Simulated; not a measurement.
SiO$_{2}$

Input

```
crystal:
  lattice:
    - [5.0605222284, 0.0, 0.0]
    - [-2.5302611142, 4.3825408062, 0.0]
    - [0.0, 0.0, 5.54135331]
  atoms:
    - { symbol: Si, position: [0.5, 0.0, 0.0] }
    - { symbol: Si, position: [0.5, 0.5, 0.6666666667] }
    - { symbol: Si, position: [0.0, 0.5, 0.3333333333] }
    - { symbol: O, position: [0.20860537, 0.79139463, 0.1666666667] }
    - { symbol: O, position: [0.20860537, 0.41721074, 0.5] }
    - { symbol: O, position: [0.41721074, 0.20860537, 0.8333333333] }
    - { symbol: O, position: [0.79139463, 0.20860537, 0.1666666667] }
    - { symbol: O, position: [0.79139463, 0.58278926, 0.5] }
    - { symbol: O, position: [0.58278926, 0.79139463, 0.8333333333] }
hamiltonian:
  xc: pbe
  pseudopotentials: { kind: paw }
kpoints:
  mp_grid: { grid: [6, 6, 5] }
scf:
  occupations: { method: fermi_dirac, width: 0.05 }
basis:
  ecutwfc: "500 eV"
output:
  forces: true
  stress: true
  eigenvalues: true
  write_density: true
  write_potential: true
  elf: true
  volumetric_format: npy
```

Command:

```sh
dft run input.yaml --threads 4 --pin off --max-ram 11264MiB --backend cpu --events-out ev --progress --plain --runs-dir out
```

Below, planes, directions and counts refer to the conventional cell (a = 5.06 Å, b = 5.06 Å, c = 5.54 Å, α = 90.00°, β = 90.00°, γ = 120.00°).

Space group P6₄22; a cell that goes back to a database of computed crystals (as listed there, or changed since), not necessarily the ambient phase; computed pressure about 5 GPa in this cell.

These are results of Kohn-Sham DFT of a periodic cell, PBE, built-in PAW, not measurements.

> What can the converged valence pseudo-density and electron localisation function tell about the bonding?

Si–O (1.61 Å): the density is about 1.3 e/Å³ at the midpoint; the ELF peaks at about 0.85 between the atoms (a short, strongly polar bond).

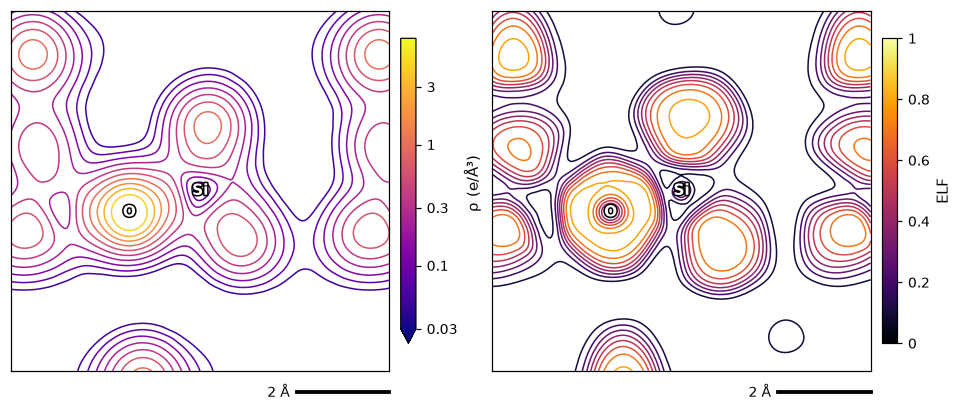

Computed valence pseudo-density and electron localisation function on the (111) plane of the conventional cell, in this order. Atoms just off the plane (Si, 0.4 Å away and O, 0.7 Å away) can leave unmarked features too.

Core electrons are frozen (PAW), and the valence fields are smoothed inside the atomic spheres.

Run time: the PBE single point behind this (9 atoms in its input) took 5.2 s of wall time on 4 threads of Arm Neoverse N1, with a peak memory of 0.46 GiB. The host was shared, so the time is rough. The program was a development build.
